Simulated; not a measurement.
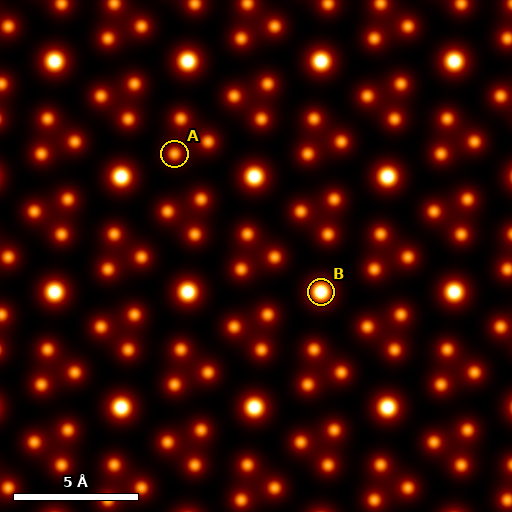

Map of the projected electrostatic potential of Si (R-3, No. 148) along [001]. Computed as the sum of neutral-atom potentials (tabulated electron scattering factors, B = 0.5 Å²) projected along the beam and smoothed by 0.25 Å; brighter is more positive. Structure used: coordinates from a relaxation with the program, DFT PBEsol, scalar-relativistic, plane waves, PAW.

```cif
data_structure
_symmetry_space_group_name_H-M 'R-3:H'
_symmetry_Int_Tables_number 148
_cell_length_a 9.3651
_cell_length_b 9.3651
_cell_length_c 5.6043
_cell_angle_alpha 90.000
_cell_angle_beta 90.000
_cell_angle_gamma 120.000
_cell_volume 425.67
loop_
_atom_site_label
_atom_site_type_symbol
_atom_site_symmetry_multiplicity
_atom_site_Wyckoff_symbol
_atom_site_fract_x
_atom_site_fract_y
_atom_site_fract_z
_atom_site_occupancy
Si1 Si 18 f 0.26644 0.23112 0.75741 1
Si2 Si 6 c 0.00000 0.00000 0.71571 1
```

Assign the marked columns.

A: Si (1 Si per 5.60 Å along the beam; about 50 % of the brightest peak). B: Si (2 Si per 5.60 Å along the beam; the brightest kind). Brightness is counted from the darkest point of the image.

The PBEsol cell relaxation behind this (8 atoms in its input) took 1.7 min of wall time on one thread (processor not recorded). The program was a development build.
